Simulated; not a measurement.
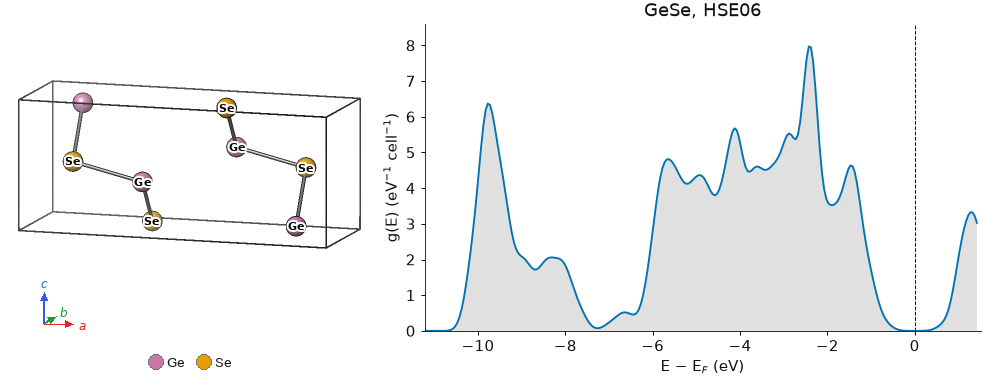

What does this figure show?

Density of states of GeSe, space group Pnma (No. 62), 8 atoms in the cell, beside the structure. Level of theory: DFT, HSE06, plane waves, PAW, no spin polarisation, 2×4×4 k mesh, 420 eV cutoff. Energies are counted from the Fermi level, put mid-gap where there is a gap. The curve is built from the levels of the k mesh with Gaussians 0.4 eV wide, which also blur the band edges.

There is a gap; over the k points computed it is 1.35 eV (direct among those points). The upper group of valence states starts about 9.5 eV under the valence-band top (which lies at −0.7 eV on this axis), with a gap beneath it; it holds about 32 electrons a cell. Within the window shown, the tallest peak of the filled states lies 1.7 eV under the valence-band top, at about 8 states per eV and cell.

Timing: the HSE06 single point behind this (8 atoms in its input) took 3.2 min of wall time on 4 threads of Arm Neoverse V1. The host was shared with other jobs. The program was a development build.
